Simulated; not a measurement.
InSb (slab)

Input file:

```
crystal:
  lattice:
    - [9.3830948347, 0.0, 0.0]
    - [0.0, 6.6348499861, 0.0]
    - [0.0, 0.0, 24.9060474173]
  atoms:
    - { symbol: In, position: [0.25, 0.5, 0.3212071295] }
    - { symbol: In, position: [0.75, 0.5, 0.3212071295] }
    - { symbol: Sb, position: [0.5, 0.25, 0.3212071295] }
    - { symbol: Sb, position: [0.0, 0.25, 0.3212071295] }
    - { symbol: In, position: [0.5014595198, 0.0679892459, 0.4258267123] }
    - { symbol: In, position: [0.0009122665, 0.0676380691, 0.4257462586] }
    - { symbol: Sb, position: [0.7510164245, 0.8168531816, 0.403695072] }
    - { symbol: Sb, position: [0.2511831338, 0.8129930685, 0.4065445061] }
    - { symbol: In, position: [0.7516074538, 0.5239520868, 0.4902600812] }
    - { symbol: In, position: [0.2514652938, 0.4900115034, 0.484291414] }
    - { symbol: Sb, position: [-0.0005148816, 0.2959585017, 0.5236938529] }
    - { symbol: Sb, position: [0.5034914187, 0.2965392589, 0.5237889489] }
basis:
  ecutwfc: 420
kpoints:
  mp_grid: { grid: [2, 3, 1] }
hamiltonian:
  xc: pbe
scf:
  occupations: { method: gaussian, width: 0.1 }
output:
  forces: true
  eigenvalues: true
  write_density: true
  volumetric_format: npy
efield:
  axis: 3
  dipole_correction: true
  ramp_width: 0.04
```

Run with:

```sh
dft run input.yaml --threads 4 --pin off --max-ram 10240MiB --backend cpu --events-out ev --progress --plain --runs-dir out
```

Not relaxed (largest force component 0.8 eV/Å).

Method: DFT PBE, scalar-relativistic, plane waves, PAW.

**What can the converged valence pseudo-density tell about the bonding?**

In–Sb (2.94 Å): the density is about 0.29 e/Å³ at the midpoint.

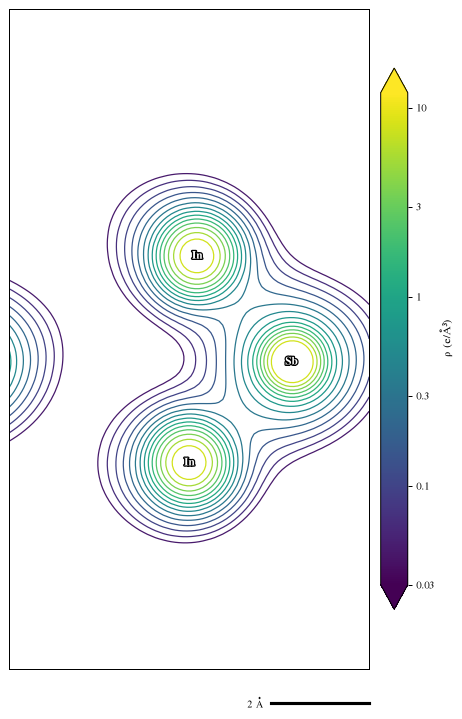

Computed valence pseudo-density on the (100) plane of the calculation cell, a cut from vacuum to vacuum. 

Time and hardware: the PBE single point behind this (12 atoms in its input) took 24 s (wall time) on 4 threads of Arm Neoverse V1, with a peak memory of 2.7 GiB. The host was shared, and the program was a development build.
